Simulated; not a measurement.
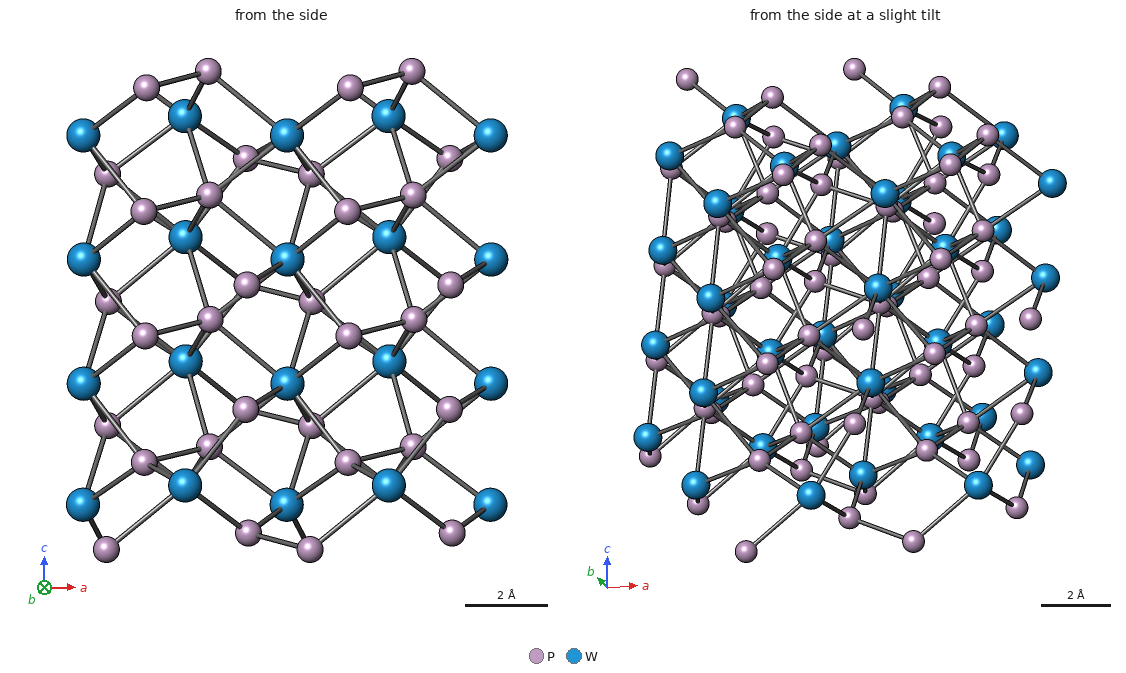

A ball-and-stick picture of a periodic slab, seen from the side and from the side at a slight tilt. The surface normal points up in side views; the vacuum is left out. 2×2 cells are drawn in the plane, with atoms at the edges repeated.

The cell holds 16 P, 8 W. The slab was cut from bulk P2W (Cmc2_1).

**What is the slab's thickness, atom centre to atom centre?**

About 12 Å from the lowest to the highest atom.

**On which plane does the slab lie?**

(1 1 0).

All computed values are from the program, DFT PBE, scalar-relativistic, plane waves, PAW. Settings: wavefunction cutoff 420 eV, 7×6×1 k-mesh, Gaussian smearing of 0.1 eV, no spin polarisation.

**Predict the work functions of both surfaces.**

5.01 eV on both faces.

It goes back to a structure as deposited in the Crystallography Open Database, from which, or from its relaxed cell, a slab was cut. The atoms were relaxed in a fixed cell with DFT PBE, scalar-relativistic, plane waves, PAW.

Timing: the PBE relaxation behind this (24 atoms in its input) needed 20 min (wall time) on 2 threads (processor not recorded). The program was a development build.
